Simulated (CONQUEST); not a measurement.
# AlN: molecular dynamics (part 2 of 4)

Continued. System: AlN (F-43m, 4 atoms in the cell). Method: Kohn-Sham DFT of a periodic cell, PBE with D2, PseudoDojo NC PBE, no spin polarisation (CONQUEST 1.3); 6×6×4 k-mesh, fermi-dirac of 0.05 eV. The structure derives from a Materials Project entry. It belongs to a series of runs on one base structure; here: volume scaled by 1.04.

Geometry of the input (Å; fractional positions):
```
3.1293  0.0000  0.0000
0.0000  3.1293  0.0000
0.0000  0.0000  4.4255
Al 0.0000  0.0000  0.0000
Al 0.5000  0.5000  0.5000
N  0.0000  0.5000  0.7500
N  0.5000  0.0000  0.2500
```

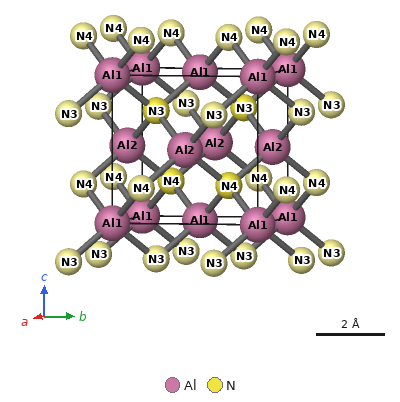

Figure 1. The starting structure (ball-and-stick view of the cell 2 times as large as that of the calculation, set on its symmetry axes, seen at an oblique angle; neighbours outside the cell are drawn fainter; atoms are numbered from 1 in the order of the input).

Log, continued
```
      Atomic coordinates (a0)
         Atom         X         Y         Z  Species
            1    5.7985    5.8308    8.3298        1
            2    3.1001    2.9706    4.1905        1
            3    5.8583    3.0182    6.3752        2
            4    2.9572    0.0711    2.0340        2
    get_T_and_KE: KE:     0.011611 Ha
    get_T_and_KE: T:    611.086175 K
    get_P_and_stress:  P:     0.141563 GPa
    get_P_and_stress: PV:     0.000000 Ha
    write_md_data: starting

    md_run: iteration     8
    integrate_pt: first call
    update_pos_and_box: starting

    Screened ion int: energy:     -17.003500822506 Ha

          Harris-Foulkes Energy            :       -25.584262289413978 Ha
          Harris-Foulkes Energy            :       -25.584250799757449 Ha
          Harris-Foulkes Energy            :       -25.584252826731888 Ha
          Harris-Foulkes Energy            :       -25.584252719799171 Ha
      PulayMixSC: Reached SCF tolerance of  0.55946E-05 after      4 iterations
      | Number of electrons      =        16.000028
      |* Harris-Foulkes energy   =       -25.584252719799171 Ha
      |* DFT total energy        =       -25.584252691190905 Ha

      force: Maximum force :        0.03040753(Ha/a0) on atom         1 in y direction
      force: Force Residual:        0.03468095 Ha/a0
      force: Total stress:          1.82509830    -0.75781935    -0.06814924 GPa
      force: Average pressure:     -0.33304324 GPa

      get_E_and_F: Change in energy during last step of electronic optimisation:  0.10693E-06
    integrate_pt: second call

    MD step:      8 KE:         0.00996830 Ha IntEnergy:         -25.58425272 Ha TotalEnergy:         -25.57428442 Ha
    Ionic temperature       :    524.63094701 K
    Maximum force:               0.03040753 Ha/a0
    Force Residual:              0.03468095 Ha/a0
    Energy change:               0.00165069 Ha
    Conserved quantity H'   :    -25.57428442 Ha
    Components of conserved quantity
    Kinetic energy          :      0.00996830 Ha
    Potential energy        :    -25.58425272 Ha

      Simulation cell dimensions:     5.9135 a0 x     5.9135 a0 x     8.3629 a0

      Atomic coordinates (a0)
         Atom         X         Y         Z  Species
            1    5.7840    5.8217    8.3265        1
            2    3.1179    2.9732    4.1912        1
            3    5.8541    3.0226    6.3852        2
            4    2.9551    0.0795    2.0291        2
    get_T_and_KE: KE:     0.009968 Ha
    get_T_and_KE: T:    524.630430 K
    get_P_and_stress:  P:     0.335521 GPa
    get_P_and_stress: PV:     0.000000 Ha
    write_md_data: starting

    md_run: iteration     9
    integrate_pt: first call
    update_pos_and_box: starting

    Screened ion int: energy:     -16.999330440772 Ha

          Harris-Foulkes Energy            :       -25.582704332085697 Ha
          Harris-Foulkes Energy            :       -25.582694132182464 Ha
          Harris-Foulkes Energy            :       -25.582696527801044 Ha
          Harris-Foulkes Energy            :       -25.582696085083239 Ha
      PulayMixSC: Reached SCF tolerance of  0.54770E-05 after      4 iterations
      | Number of electrons      =        16.000029
      |* Harris-Foulkes energy   =       -25.582696085083239 Ha
      |* DFT total energy        =       -25.582696054470851 Ha

      force: Maximum force :        0.03321119(Ha/a0) on atom         1 in y direction
      force: Force Residual:        0.03757654 Ha/a0
      force: Total stress:          1.60796131    -1.20362414    -0.44059156 GPa
      force: Average pressure:      0.01208480 GPa

      get_E_and_F: Change in energy during last step of electronic optimisation:  0.44272E-06
    integrate_pt: second call

    MD step:      9 KE:         0.00841701 Ha IntEnergy:         -25.58269609 Ha TotalEnergy:         -25.57427907 Ha
    Ionic temperature       :    442.98685472 K
    Maximum force:               0.03321119 Ha/a0
    Force Residual:              0.03757654 Ha/a0
    Energy change:               0.00155663 Ha
    Conserved quantity H'   :    -25.57427907 Ha
    Components of conserved quantity
    Kinetic energy          :      0.00841701 Ha
    Potential energy        :    -25.58269609 Ha

      Simulation cell dimensions:     5.9135 a0 x     5.9135 a0 x     8.3629 a0

      Atomic coordinates (a0)
         Atom         X         Y         Z  Species
            1    5.7702    5.8135    8.3237        1
            2    3.1347    2.9759    4.1917        1
            3    5.8513    3.0254    6.3933        2
            4    2.9521    0.0872    2.0253        2
    get_T_and_KE: KE:     0.008417 Ha
    get_T_and_KE: T:    442.986482 K
    get_P_and_stress:  P:     0.576606 GPa
    get_P_and_stress: PV:     0.000000 Ha
    write_md_data: starting

    md_run: iteration    10
    integrate_pt: first call
    update_pos_and_box: starting

    Screened ion int: energy:     -16.995849092100 Ha

          Harris-Foulkes Energy            :       -25.581312816517798 Ha
          Harris-Foulkes Energy            :       -25.581304985184403 Ha
          Harris-Foulkes Energy            :       -25.581306860377509 Ha
          Harris-Foulkes Energy            :       -25.581306612466285 Ha
      PulayMixSC: Reached SCF tolerance of  0.43224E-05 after      4 iterations
      | Number of electrons      =        16.000029
      |* Harris-Foulkes energy   =       -25.581306612466285 Ha
      |* DFT total energy        =       -25.581306594305552 Ha

      force: Maximum force :        0.03542333(Ha/a0) on atom         1 in y direction
      force: Force Residual:        0.03987359 Ha/a0
      force: Total stress:          1.45781923    -1.48961642    -0.75402945 GPa
      force: Average pressure:      0.26194221 GPa

      get_E_and_F: Change in energy during last step of electronic optimisation:  0.24791E-06
    integrate_pt: second call

    MD step:     10 KE:         0.00703802 Ha IntEnergy:         -25.58130661 Ha TotalEnergy:         -25.57426859 Ha
    Ionic temperature       :    370.41079908 K
    Maximum force:               0.03542333 Ha/a0
    Force Residual:              0.03987359 Ha/a0
    Energy change:               0.00138947 Ha
    Conserved quantity H'   :    -25.57426859 Ha
    Components of conserved quantity
    Kinetic energy          :      0.00703802 Ha
    Potential energy        :    -25.58130661 Ha

      Simulation cell dimensions:     5.9135 a0 x     5.9135 a0 x     8.3629 a0

      Atomic coordinates (a0)
         Atom         X         Y         Z  Species
            1    5.7572    5.8066    8.3216        1
            2    3.1504    2.9788    4.1918        1
            3    5.8499    3.0263    6.3996        2
            4    2.9482    0.0942    2.0229        2
    get_T_and_KE: KE:     0.007038 Ha
    get_T_and_KE: T:    370.410542 K
    get_P_and_stress:  P:     0.733976 GPa
    get_P_and_stress: PV:     0.000000 Ha
    write_md_data: starting

    md_run: iteration    11
    integrate_pt: first call
    update_pos_and_box: starting

    Screened ion int: energy:     -16.993279114534 Ha

          Harris-Foulkes Energy            :       -25.580176254967267 Ha
          Harris-Foulkes Energy            :       -25.580167951599197 Ha
          Harris-Foulkes Energy            :       -25.580170179501405 Ha
          Harris-Foulkes Energy            :       -25.580169895616034 Ha
      PulayMixSC: Reached SCF tolerance of  0.52365E-05 after      4 iterations
      | Number of electrons      =        16.000029
      |* Harris-Foulkes energy   =       -25.580169895616034 Ha
      |* DFT total energy        =       -25.580169866527971 Ha

      force: Maximum force :        0.03683382(Ha/a0) on atom         1 in y direction
      force: Force Residual:        0.04140177 Ha/a0
      force: Total stress:          1.34014127    -1.58106453    -1.04426406 GPa
      force: Average pressure:      0.42839578 GPa

      get_E_and_F: Change in energy during last step of electronic optimisation:  0.28389E-06
    integrate_pt: second call

    MD step:     11 KE:         0.00589857 Ha IntEnergy:         -25.58016990 Ha TotalEnergy:         -25.57427133 Ha
    Ionic temperature       :    310.44141350 K
    Maximum force:               0.03683382 Ha/a0
    Force Residual:              0.04140177 Ha/a0
    Energy change:               0.00113672 Ha
    Conserved quantity H'   :    -25.57427133 Ha
    Components of conserved quantity
    Kinetic energy          :      0.00589857 Ha
    Potential energy        :    -25.58016990 Ha

      Simulation cell dimensions:     5.9135 a0 x     5.9135 a0 x     8.3629 a0

      Atomic coordinates (a0)
         Atom         X         Y         Z  Species
            1    5.7450    5.8008    8.3201        1
            2    3.1650    2.9819    4.1917        1
            3    5.8500    3.0252    6.4039        2
            4    2.9434    0.1003    2.0218        2
    get_T_and_KE: KE:     0.005899 Ha
    get_T_and_KE: T:    310.441199 K
    get_P_and_stress:  P:     0.824007 GPa
    get_P_and_stress: PV:     0.000000 Ha
    write_md_data: starting

    md_run: iteration    12
    integrate_pt: first call
    update_pos_and_box: starting

    Screened ion int: energy:     -16.991785509753 Ha

          Harris-Foulkes Energy            :       -25.579312078468597 Ha
          Harris-Foulkes Energy            :       -25.579306929868356 Ha
          Harris-Foulkes Energy            :       -25.579308379307964 Ha
          Harris-Foulkes Energy            :       -25.579308144823049 Ha
      PulayMixSC: Reached SCF tolerance of  0.33608E-05 after      4 iterations
      | Number of electrons      =        16.000028
      |* Harris-Foulkes energy   =       -25.579308144823049 Ha
      |* DFT total energy        =       -25.579308133944593 Ha

      force: Maximum force :        0.03757234(Ha/a0) on atom         1 in y direction
      force: Force Residual:        0.04229811 Ha/a0
      force: Total stress:          1.33051722    -1.54368076    -1.27773775 GPa
      force: Average pressure:      0.49696710 GPa

      get_E_and_F: Change in energy during last step of electronic optimisation:  0.23448E-06
    integrate_pt: second call

    MD step:     12 KE:         0.00504544 Ha IntEnergy:         -25.57930814 Ha TotalEnergy:         -25.57426271 Ha
    Ionic temperature       :    265.54100064 K
    Maximum force:               0.03757234 Ha/a0
    Force Residual:              0.04229811 Ha/a0
    Energy change:               0.00086175 Ha
    Conserved quantity H'   :    -25.57426271 Ha
    Components of conserved quantity
    Kinetic energy          :      0.00504544 Ha
    Potential energy        :    -25.57930814 Ha

      Simulation cell dimensions:     5.9135 a0 x     5.9135 a0 x     8.3629 a0

      Atomic coordinates (a0)
         Atom         X         Y         Z  Species
            1    5.7338    5.7963    8.3192        1
            2    3.1784    2.9852    4.1912        1
            3    5.8516    3.0222    6.4062        2
            4    2.9377    0.1056    2.0221        2
    get_T_and_KE: KE:     0.005045 Ha
    get_T_and_KE: T:    265.540738 K
    get_P_and_stress:  P:     0.835360 GPa
    get_P_and_stress: PV:     0.000000 Ha
    write_md_data: starting

    md_run: iteration    13
    integrate_pt: first call
    update_pos_and_box: starting

    Screened ion int: energy:     -16.991469981244 Ha

          Harris-Foulkes Energy            :       -25.578759696851495 Ha
          Harris-Foulkes Energy            :       -25.578755744268371 Ha
          Harris-Foulkes Energy            :       -25.578757039188261 Ha
          Harris-Foulkes Energy            :       -25.578756630558736 Ha
      PulayMixSC: Reached SCF tolerance of  0.29236E-05 after      4 iterations
      | Number of electrons      =        16.000026
      |* Harris-Foulkes energy   =       -25.578756630558736 Ha
      |* DFT total energy        =       -25.578756621771628 Ha

      force: Maximum force :        0.03862339(Ha/a0) on atom         2 in x direction
      force: Force Residual:        0.04250312 Ha/a0
      force: Total stress:          1.34843897    -1.41642976    -1.44431389 GPa
      force: Average pressure:      0.50410156 GPa

      get_E_and_F: Change in energy during last step of electronic optimisation:  0.40863E-06
    integrate_pt: second call

    MD step:     13 KE:         0.00450131 Ha IntEnergy:         -25.57875663 Ha TotalEnergy:         -25.57425532 Ha
    Ionic temperature       :    236.90354805 K
    Maximum force:               0.03862339 Ha/a0
    Force Residual:              0.04250312 Ha/a0
    Energy change:               0.00055151 Ha
    Conserved quantity H'   :    -25.57425532 Ha
    Components of conserved quantity
    Kinetic energy          :      0.00450131 Ha
    Potential energy        :    -25.57875663 Ha

      Simulation cell dimensions:     5.9135 a0 x     5.9135 a0 x     8.3629 a0

      Atomic coordinates (a0)
         Atom         X         Y         Z  Species
            1    5.7234    5.7932    8.3190        1
            2    3.1905    2.9888    4.1903        1
            3    5.8548    3.0171    6.4065        2
            4    2.9311    0.1100    2.0239        2
    get_T_and_KE: KE:     0.004501 Ha
    get_T_and_KE: T:    236.903209 K
    get_P_and_stress:  P:     0.806000 GPa
    get_P_and_stress: PV:     0.000000 Ha
    write_md_data: starting

    md_run: iteration    14
    integrate_pt: first call
    update_pos_and_box: starting

    Screened ion int: energy:     -16.992365401478 Ha

          Harris-Foulkes Energy            :       -25.578521149697050 Ha
          Harris-Foulkes Energy            :       -25.578517750957886 Ha
          Harris-Foulkes Energy            :       -25.578518805274864 Ha
      PulayMixSC: Reached SCF tolerance of  0.80019E-05 after      3 iterations
      | Number of electrons      =        16.000021
      |* Harris-Foulkes energy   =       -25.578518805274864 Ha
      |* DFT total energy        =       -25.578518766146694 Ha

      force: Maximum force :        0.04006376(Ha/a0) on atom         2 in x direction
      force: Force Residual:        0.04209176 Ha/a0
      force: Total stress:          1.41844362    -1.18347815    -1.46719048 GPa
      force: Average pressure:      0.41074167 GPa

      get_E_and_F: Change in energy during last step of electronic optimisation: -0.10543E-05
    integrate_pt: second call

    MD step:     14 KE:         0.00426414 Ha IntEnergy:         -25.57851881 Ha TotalEnergy:         -25.57425467 Ha
    Ionic temperature       :    224.42118884 K
    Maximum force:               0.04006376 Ha/a0
    Force Residual:              0.04209176 Ha/a0
    Energy change:               0.00023783 Ha
    Conserved quantity H'   :    -25.57425467 Ha
    Components of conserved quantity
    Kinetic energy          :      0.00426414 Ha
    Potential energy        :    -25.57851881 Ha

      Simulation cell dimensions:     5.9135 a0 x     5.9135 a0 x     8.3629 a0

      Atomic coordinates (a0)
         Atom         X         Y         Z  Species
            1    5.7141    5.7913    8.3195        1
            2    3.2012    2.9925    4.1890        1
            3    5.8596    3.0101    6.4048        2
            4    2.9235    0.1135    2.0270        2
    get_T_and_KE: KE:     0.004264 Ha
    get_T_and_KE: T:    224.420795 K
    get_P_and_stress:  P:     0.696733 GPa
    get_P_and_stress: PV:     0.000000 Ha
    write_md_data: starting

    md_run: iteration    15
    integrate_pt: first call
    update_pos_and_box: starting

    Screened ion int: energy:     -16.994435957416 Ha

          Harris-Foulkes Energy            :       -25.578575920533375 Ha
          Harris-Foulkes Energy            :       -25.578572967937529 Ha
          Harris-Foulkes Energy            :       -25.578573527653109 Ha
          Harris-Foulkes Energy            :       -25.578573424099243 Ha
      PulayMixSC: Reached SCF tolerance of  0.32881E-05 after      4 iterations
      | Number of electrons      =        16.000023
      |* Harris-Foulkes energy   =       -25.578573424099243 Ha
      |* DFT total energy        =       -25.578573413681678 Ha

      force: Maximum force :        0.04106005(Ha/a0) on atom         2 in x direction
      force: Force Residual:        0.04116209 Ha/a0
      force: Total stress:          1.48157017    -0.92174308    -1.47605031 GPa
      force: Average pressure:      0.30540774 GPa

      get_E_and_F: Change in energy during last step of electronic optimisation:  0.10355E-06
    integrate_pt: second call

    MD step:     15 KE:         0.00431666 Ha IntEnergy:         -25.57857342 Ha TotalEnergy:         -25.57425676 Ha
    Ionic temperature       :    227.18567372 K
    Maximum force:               0.04106005 Ha/a0
    Force Residual:              0.04116209 Ha/a0
    Energy change:              -0.00005462 Ha
    Conserved quantity H'   :    -25.57425676 Ha
    Components of conserved quantity
    Kinetic energy          :      0.00431666 Ha
    Potential energy        :    -25.57857342 Ha

      Simulation cell dimensions:     5.9135 a0 x     5.9135 a0 x     8.3629 a0

      Atomic coordinates (a0)
         Atom         X         Y         Z  Species
            1    5.7057    5.7907    8.3206        1
            2    3.2106    2.9964    4.1874        1
            3    5.8661    3.0012    6.4013        2
            4    2.9151    0.1160    2.0315        2
    get_T_and_KE: KE:     0.004317 Ha
    get_T_and_KE: T:    227.185251 K
    get_P_and_stress:  P:     0.594922 GPa
    get_P_and_stress: PV:     0.000000 Ha
    write_md_data: starting

    md_run: iteration    16
    integrate_pt: first call
    update_pos_and_box: starting

    Screened ion int: energy:     -16.997595451276 Ha

          Harris-Foulkes Energy            :       -25.578883271737954 Ha
          Harris-Foulkes Energy            :       -25.578880174101208 Ha
          Harris-Foulkes Energy            :       -25.578880410783881 Ha
          Harris-Foulkes Energy            :       -25.578880389376927 Ha
      PulayMixSC: Reached SCF tolerance of  0.33623E-05 after      4 iterations
      | Number of electrons      =        16.000022
      |* Harris-Foulkes energy   =       -25.578880389376927 Ha
      |* DFT total energy        =       -25.578880380376681 Ha

      force: Maximum force :        0.04194298(Ha/a0) on atom         2 in x direction
      force: Force Residual:        0.03976557 Ha/a0
      force: Total stress:          1.57031070    -0.64622916    -1.40693760 GPa
      force: Average pressure:      0.16095202 GPa

      get_E_and_F: Change in energy during last step of electronic optimisation:  0.21407E-07
    integrate_pt: second call

    MD step:     16 KE:         0.00462352 Ha IntEnergy:         -25.57888039 Ha TotalEnergy:         -25.57425687 Ha
    Ionic temperature       :    243.33534002 K
    Maximum force:               0.04194298 Ha/a0
    Force Residual:              0.03976557 Ha/a0
    Energy change:              -0.00030697 Ha
    Conserved quantity H'   :    -25.57425687 Ha
    Components of conserved quantity
    Kinetic energy          :      0.00462352 Ha
    Potential energy        :    -25.57888039 Ha

      Simulation cell dimensions:     5.9135 a0 x     5.9135 a0 x     8.3629 a0

      Atomic coordinates (a0)
         Atom         X         Y         Z  Species
            1    5.6983    5.7913    8.3223        1
            2    3.2186    3.0005    4.1854        1
            3    5.8741    2.9907    6.3961        2
            4    2.9060    0.1175    2.0373        2
    get_T_and_KE: KE:     0.004624 Ha
    get_T_and_KE: T:    243.334909 K
    get_P_and_stress:  P:     0.471046 GPa
    get_P_and_stress: PV:     0.000000 Ha
    write_md_data: starting

    md_run: iteration    17
    integrate_pt: first call
    update_pos_and_box: starting
```

Run time: the PBE+D2 dynamics run behind this needed 18 min of wall time on one thread of Intel Xeon Platinum 8488C (Sapphire Rapids). The command was `OMP_NUM_THREADS=1 Conquest`. The host was shared, so the time is rough.
